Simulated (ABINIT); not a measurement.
# Effective mass calculation of CdTe (part 3 of 3)

The same run, continued: CdTe (2 atoms in the cell); Kohn-Sham DFT of a periodic cell, PBE, PseudoDojo NC SR PBE v0.4.1 standard, no spin polarisation (ABINIT 10.8.3); cutoff 1251.72 eV, 5×5×5 k-mesh, fixed occupations. The structure derives from an entry of the Crystallography Open Database.

Geometry of the input (Å; fractional positions):
```
0.0000  3.2050  3.2050
3.2050  0.0000  3.2050
3.2050  3.2050  0.0000
Te 0.7500  0.7500  0.7500
Cd 0.0000  0.0000  0.0000
```

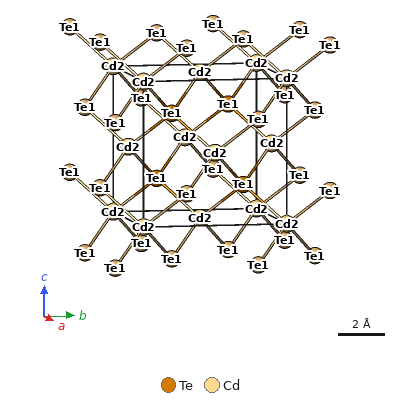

**Figure 1.** The input geometry (ball-and-stick view of the cell 4 times as large as that of the calculation, set on its symmetry axes, seen slightly off an axis; neighbours outside the cell are drawn fainter; atoms are numbered from 1 in the order of the input).

**Results in brief**

- outcome: converged
- space group (tolerance 0.01 Å): F-43m (216)
- electrons treated: 36
- free energy: −7625.2414 eV
- Fermi energy: 4.467 eV
- pressure: 3.99 GPa
- largest force (length of the vector): under 0.001 eV/Å
- wall time: 2.3 min
- peak memory: 0.32 GiB

Points of doubt noted for this run: cutoff too low for stress.

Hardware: one thread of Intel Xeon Platinum 8375C (Ice Lake). The host was shared with other jobs.
